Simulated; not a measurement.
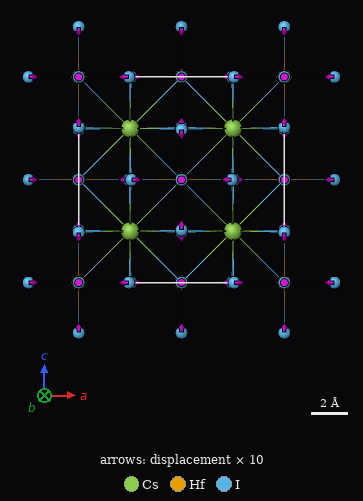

A relaxation of a crystal of Cs2HfI6 (built on the database type). The starting structure is drawn; purple arrows show the displacements (the part carried along by the change of the cell is left out), 10 times their true length.

Style: ball-and-stick. Shown: the conventional cell (4 times the calculation's cell), along the b axis. Lengths and directions refer to the drawn axes.

Case: structure reported for this formula (Fm-3m, No. 225).

Theory: DFT PBE, scalar-relativistic, plane waves, PAW. (plane-wave cutoff 420 eV; k-point mesh 4 × 4 × 4; occupations gaussian; smearing width 0.02 eV; no spin polarisation; cell and atoms relaxed; force threshold 0.01 eV/Å; at most 80 steps)

Question: Atoms of which element are displaced furthest, and by how much?

Answer: Iodine: up to 0.059 Å, against 0.000 Å for caesium.

Question: Describe the change and its energy.

Answer: The largest moves relative to the cell, 0.059 Å, are those of I atoms. Cs and Hf stay in place. The volume changes by +10.5 %, with a = b = c 11.609 → 12.003 Å (+3.4 %). Near-neighbour distances that change, for instance: Cs–I 4.105 → 4.246 Å, Hf–I 2.829 → 2.866 Å. The space group stays Fm-3m (No. 225). The energy falls by 13.8 meV per atom in 3 accepted moves (4 points after the start). Largest force component: 0.21 eV/Å at the start, 0.0052 eV/Å at the end. The pressure goes from 1.37 to −0.01 GPa. At 1 point the geometry stayed and the basis and grid were re-selected for the new cell (energy shift of 0.3 meV per atom at most each time).

The PBE cell relaxation behind this (9 atoms in its input) took 2.1 min (wall time) on one thread of Arm Neoverse V1, with a peak memory of 0.81 GiB. The command was `dft run input.yaml --threads 1 --pin off --max-ram 2560MiB --backend cpu --events-out ev --progress --plain --runs-dir out`. The host was shared, and the program was a development build.
